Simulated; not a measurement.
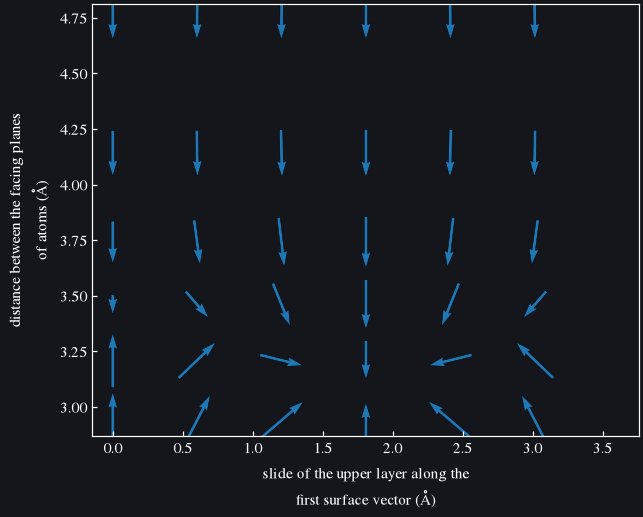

A bilayer of two HfS₂ sheets (1T type), the upper one turned by 180 degrees about the normal (6 atoms in the cell). The upper layer of a bilayer is slid along a line and lifted, both layers rigid. The first coordinate is: slide of the upper layer along the first surface vector, from S4 above S3; the second: distance between the facing planes of atoms. The grid has 6 × 6 points; 24 points were computed and 12 follow by symmetry. Points are written as (first, second). Level of theory: DFT PBE+D3(BJ), scalar-relativistic, plane waves, PAW. Settings: cutoff 420 eV, k-mesh 9×9×1, gaussian smearing 0.05 eV, no spin polarisation.

The picture shows arrows along the force (downhill), their lengths compressed.

Question: The arrows alone are given. Where is the energy lowest?

Answer: The arrows converge at about (1.81 Å, 3.03 Å) (read from the interpolated surface).

The energy map of the same scan:

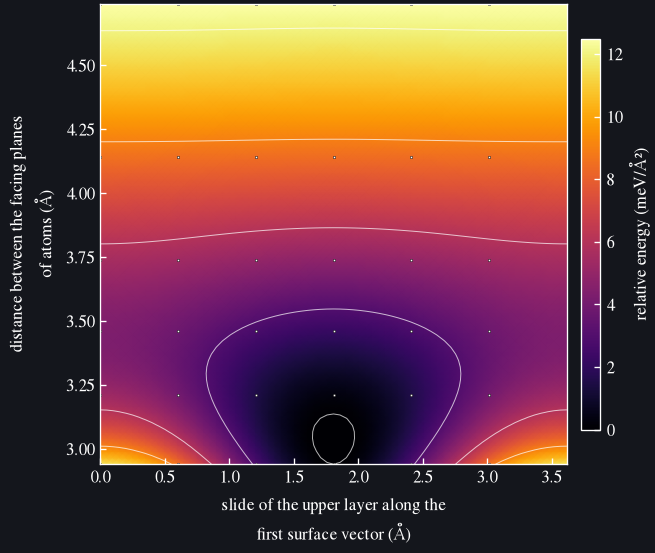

Energies are in meV/Å², from the lowest grid point; between grid points the surface is interpolated.

PAW datasets: the set soft_1.

The run behind this (6 atoms in its input) took 15 min of wall time on one thread of AMD EPYC 7R43 (Zen 3). Launch command: `dft run input.yaml --threads 1 --pin off --max-ram 3072MiB --backend cpu --events-out ev --progress --plain --runs-dir out`. The host was shared, and the program was a development build.
